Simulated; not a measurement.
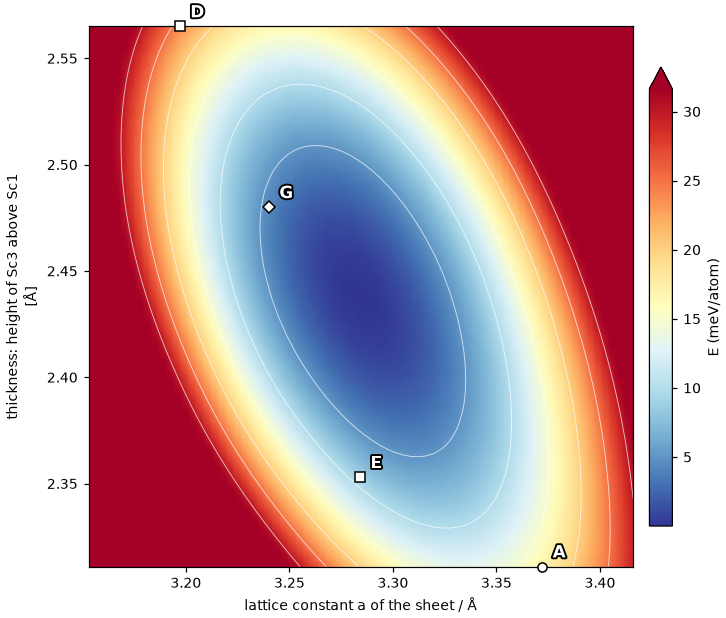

A two-dimensional sheet of Sc₂C (3 atoms in the cell). 
- The lattice constant and the thickness of a sheet are varied, nothing relaxed.
- Coordinates scanned: (1) lattice constant a of the sheet (both vectors scaled alike); (2) thickness: height of Sc3 above Sc1, all heights scaled alike.
- Grid: 7 × 7 points.
- Points are written as (first, second).
- All energies are given in meV/atom relative to the lowest grid point.
- Computed with DFT PBE+D3(BJ), scalar-relativistic, plane waves, PAW. Settings: cutoff 420 eV, k-mesh 15×15×1, gaussian smearing 0.1 eV, no spin polarisation.

The picture shows a smooth colour map with a few white contour lines, one colour for all values above the top of the scale, lettered points. Between grid points the surface is interpolated.

Is E the lowest point of the computed grid?

No. E lies 9 meV/atom above the lowest grid point, which is at (3.284 Å, 2.438 Å).

Rank the lettered points by energy, lowest first.

G (4.3 meV/atom), E (9 meV/atom), A (17 meV/atom), D (24 meV/atom).

The run behind this (3 atoms in its input) took 2.7 min of wall time on one thread of AMD EPYC 9R45 (Zen 5). Command: `dft run input.yaml --threads 1 --pin off --max-ram 3072MiB --backend cpu --events-out ev --progress --plain --runs-dir out`. The host was shared, and the program was a development build.
